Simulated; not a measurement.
Consider Ti2Te2P.

Input file:

```
crystal:
  lattice:
    - [1.797503265, 1.0377889939, 9.2542660307]
    - [-1.797503265, 1.0377889939, 9.2542660307]
    - [0.0, -2.0755779879, 9.2542660307]
  atoms:
    - { symbol: Ti, position: [0.6195569707, 0.6195569707, 0.6195569707] }
    - { symbol: Ti, position: [0.3804430293, 0.3804430293, 0.3804430293] }
    - { symbol: Te, position: [0.2209183119, 0.2209183119, 0.2209183119] }
    - { symbol: Te, position: [0.7790816881, 0.7790816881, 0.7790816881] }
    - { symbol: P, position: [0.0, 0.0, 0.0] }
basis:
  ecutwfc: 420
kpoints:
  mp_grid: { grid: [12, 12, 12] }
  band_path:
    path:
      - [[0.0, 0.0, 0.0], [0.5, 0.5, 0.5], [0.82494949, 0.17505051, 0.5]]
      - [[0.5, -0.17505051, 0.17505051], [0.5, 0.0, 0.0], [0.0, 0.0, 0.0], [0.33752525, -0.33752525, 0.0]]
      - [[0.66247475, 0.0, 0.33752525], [0.5, 0.0, 0.5], [0.0, 0.0, 0.0]]
    npoints: 14
hamiltonian:
  xc: lda
scf:
  occupations: { method: gaussian, width: 0.1 }
  n_extra_bands: 12
output:
  forces: true
  stress: true
  eigenvalues: true
  populations: true
  dos: { projected: true, de: 0.02, nscf_kmesh: { grid: [18, 18, 18] } }
  bader: true
  write_density: true
  write_potential: true
  elf: true
  volumetric_format: npy
```

Run with:

```sh
dft run input.yaml --threads 2 --pin off --max-ram 5120MiB --backend cpu --events-out ev --progress --plain --runs-dir out
```

Below, planes, directions and counts refer to the conventional cell (a = 3.60 Å, b = 3.60 Å, c = 27.76 Å, α = 90.00°, β = 90.00°, γ = 120.00°).

Space group R-3m; a structure from a database of computed crystals, not necessarily the ambient phase; computed pressure about −2 GPa in this cell; computed without spin polarisation.

All numbers below come from DFT LDA, scalar-relativistic, plane waves, PAW.

Q: What can the converged valence pseudo-density and electron localisation function tell about the bonding?

A: Ti–P (2.45 Å): ρ is about 0.41 e/Å³ halfway; the ELF peaks at about 0.80 in the valence shell of P, 0.8 Å from its nucleus, and is about 0.40 at the midpoint.
Ti–Te (2.76 Å): the density is about 0.36 e/Å³ at the midpoint; the ELF peaks at about 0.65 in the valence shell of Te, 1.2 Å from its nucleus, and is about 0.60 at the midpoint.
Bader's partition of the density gives Ti +1.27, Te −0.54 and P −1.46 e.

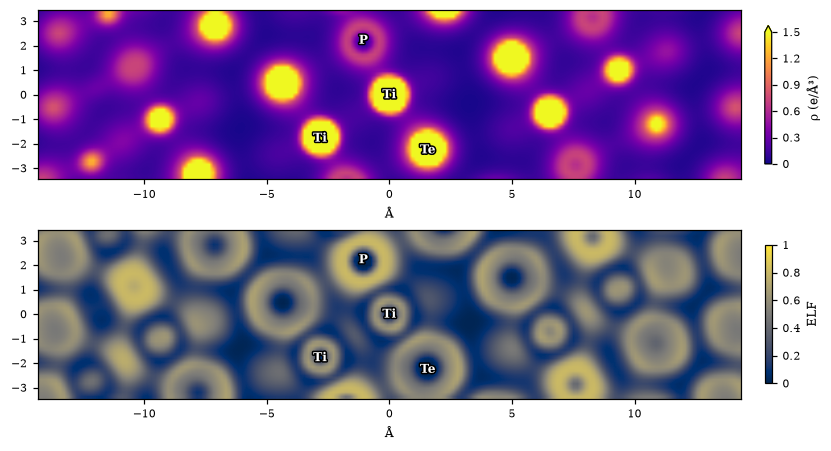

Computed valence pseudo-density and electron localisation function on the (111) plane of the conventional cell, in this order. Atoms just off the plane (Ti, 0.4 Å away, Te, 0.3 Å away and P, 0.5 Å away) can leave unmarked features too.

Core electrons are frozen (PAW), and the valence fields are smoothed inside the atomic spheres.

Timing: the LDA single point behind this (5 atoms in its input) needed 92 s on 2 threads of Arm Neoverse V2, with a peak memory of 1.5 GiB. The host was shared, so the time is rough. The program was a development build.
